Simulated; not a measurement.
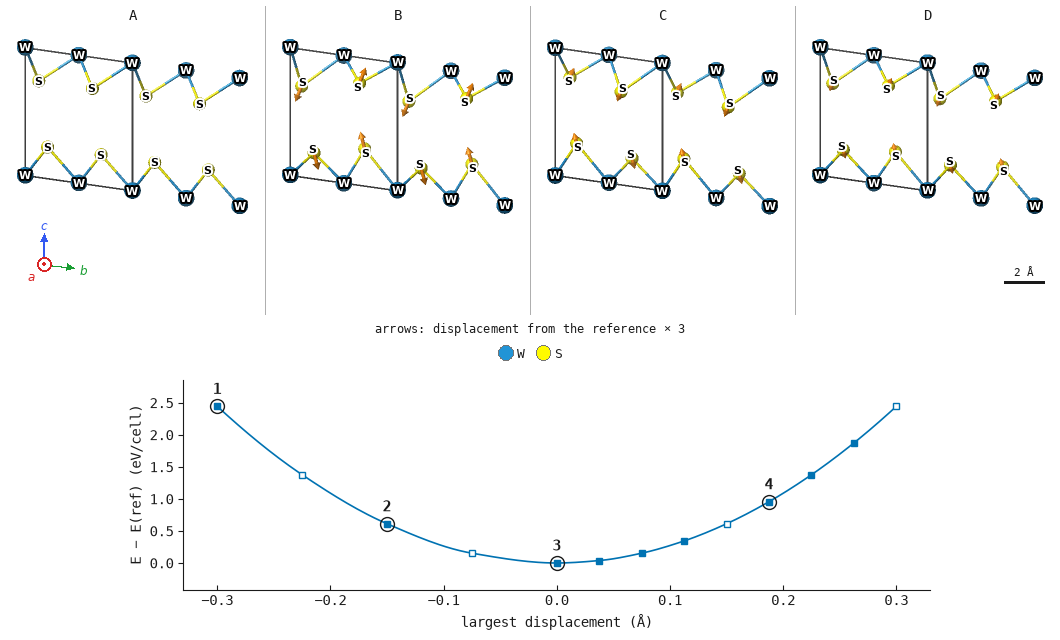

Solid WS2 (R3m): a normal mode of wave vector (0, 0, 1/2) of the primitive cell, folded into a doubled cell, is frozen in with the cell fixed, the amplitude being the largest displacement of an atom. The frames are shuffled; the numbered points of the plot belong to them. Hollow markers are points alike by symmetry, not computed again. The picture is a ball-and-stick view of the cell of the calculation, repeated 2 × 2 × 1 with one cell outlined, seen along the a axis. Orange arrows: displacements from the reference.

These are results of an electronic-structure code, DFT PBEsol, scalar-relativistic, plane waves, PAW, not measurements. Set-up: plane-wave cutoff 420 eV; k-point mesh 10 × 6 × 10; occupations gaussian; smearing width 0.05 eV; no spin polarisation. Energies (free energies at the smearing named) are counted from the relaxed crystal.

Match the frames to the points.

Point 1 is frame B (the amplitude −0.30 Å, 2.44 eV/cell); 2 is frame D (the amplitude −0.15 Å, 0.61 eV/cell); 3 is frame A (the amplitude 0.00 Å, 0.00 eV/cell); 4 is frame C (the amplitude 0.1875 Å, 0.96 eV/cell). The harmonic wavenumber of the mode is 346 cm⁻¹, a stable vibration. Of the computed points the lowest is at the amplitude 0.00 Å, 0.00 eV/cell. At the ends of the scan the energy is 2.44 eV/cell (−0.30 Å) and 2.44 eV/cell (0.30 Å). The well is symmetric. At the highest point the shortest interatomic distance is 2.15 Å, against 2.40 Å in the reference. The distortion takes the space group from R3m to Cm.

Limits of the set-up: without a dispersion correction the spacing of layers or molecules that only dispersion holds together is unreliable.

Wall times, where recorded: PBEsol single point (9 runs, 6 atoms), 16 to 25 s each; PBEsol phonon run, 5.1 min. They ran on 2 threads of Intel Xeon 6975P-C (Granite Rapids). Launch command: `dft run input.yaml --threads 2 --pin off --max-ram 5120MiB --backend cpu --events-out ev --progress --plain --runs-dir out`. Each time covers all that its run computed. The hosts were shared, so the times are rough. The program was a development build.
